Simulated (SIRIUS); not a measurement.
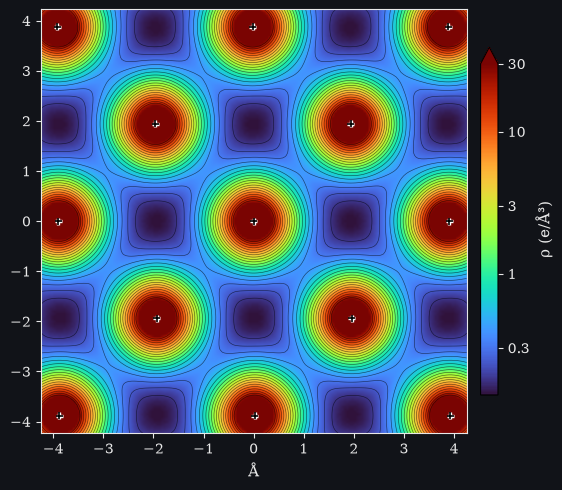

The electron density on a plane through atoms (crosses mark nuclei in the plane).

Computed with Kohn-Sham DFT of a periodic cell, PBEsol, all-electron FP-LAPW (SIRIUS 7.12.0).

Candidates:
A. NiO, a = 2.95 Å, b = 2.95 Å, c = 7.23 Å, α = 90.00°, β = 90.00°, γ = 120.00°. Space group Cm; spin-polarised.
B. WS$_{2}$, a = 3.18 Å, b = 3.18 Å, c = 16.95 Å, α = 90.00°, β = 90.00°, γ = 120.00°. Space group P-6m2; a cell that goes back to a database of computed crystals (as listed there, or changed since), not necessarily the ambient phase.
C. Pt, a = 3.90 Å, b = 3.88 Å, c = 2.76 Å, α = 90.13°, β = 133.74°, γ = 90.31°. Space group P-1.

Question: Which candidate gave the map?

Answer: Candidate C: Pt on the (001) plane of the standardised cell, which holds Pt. Pt–Pt (2.74 Å): ρ is about 0.4 e/Å³ halfway.

Cost: 3 timed runs behind this (PBEsol single point) took 1.7 to 15 min of wall time each, on 1 to 2 threads of various AMD EPYC, Arm Neoverse and Intel Xeon processors. The hosts were shared with other jobs, which can slow a run.
